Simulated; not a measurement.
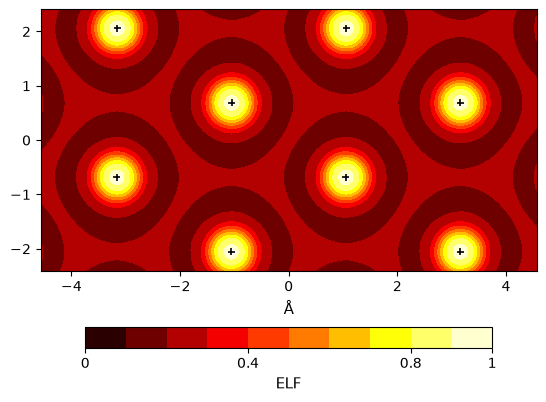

The electron localisation function on a plane through atoms (crosses mark nuclei in the plane).

These are results of DFT PBE, scalar-relativistic, plane waves, PAW, not measurements.

Candidates:
A. Ga2O3, a = 7.64 Å, b = 7.76 Å, c = 8.52 Å, α = 72.52°, β = 75.43°, γ = 67.19°. Space group C2/m; a cell that goes back to a database of computed crystals (as listed there, or changed since), not necessarily the ambient phase.
B. Nb2N, a = 3.14 Å, b = 3.14 Å, c = 4.85 Å, α = 90.00°, β = 90.00°, γ = 120.00°. Space group P-3m1; a cell that goes back to a database of computed crystals (as listed there, or changed since), not necessarily the ambient phase; computed without spin polarisation.
C. Cu, a = 4.21 Å, b = 5.96 Å, c = 2.51 Å, α = 90.07°, β = 146.93°, γ = 90.00°. Space group Immm; a cell that goes back to a database of computed crystals (as listed there, or changed since), not necessarily the ambient phase; computed pressure about 8 GPa in this cell; computed without spin polarisation.

Which system is this?

Candidate C: Cu on the (010) plane of the calculation cell, which holds Cu. Cu–Cu (2.51 Å): the ELF is about 0.20 at the midpoint; no shared electron pair shows on this line.

Wall-clock times: PBE single point (2 runs, 3 to 40 atoms), 12 to 78 s each on 1 to 4 threads; PBE cell relaxation (3 atoms), 53 s on 4 threads. They ran on various Arm Neoverse and Intel Xeon processors. Each time covers all that its run computed. The hosts were shared with other jobs. The program was a development build.
